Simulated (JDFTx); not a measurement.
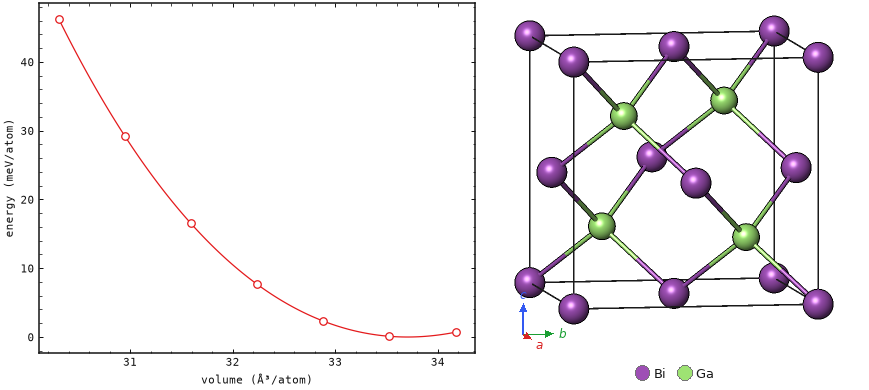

The plot gives the computed energy against volume for GaBi, space group F-43m (No. 216). The conventional cell is drawn beside the plot.

Cell as given: a = 4.501 Å, b = 4.501 Å, c = 4.501 Å, α = 60.00°, β = 60.00°, γ = 60.00°; 2 atoms.

Computed with JDFTx 1.7.0 (patched build): plane-wave DFT, no spin polarisation; energies at scaled volumes of the given cell, shape and fractions fixed, counted from the fit's minimum, third-order Birch-Murnaghan fit. Level: PBE.

k mesh 7×7×7; occupations Fermi–Dirac; smearing width 0.05 eV; potentials PseudoDojo SR PBE 0.5 standard + PseudoDojo SR PBE 0.4.1 standard; wave cutoff 1088 eV; density cutoff 8708 eV.

Q: How stiff is the solid, and where is its volume at rest?

A: A third-order Birch–Murnaghan fit gives V0 = 33.70 Å³/atom, B0 = 35.5 GPa and B′ = 4.6.

Limits of the calculation: spin-orbit coupling left out, heavy elements.
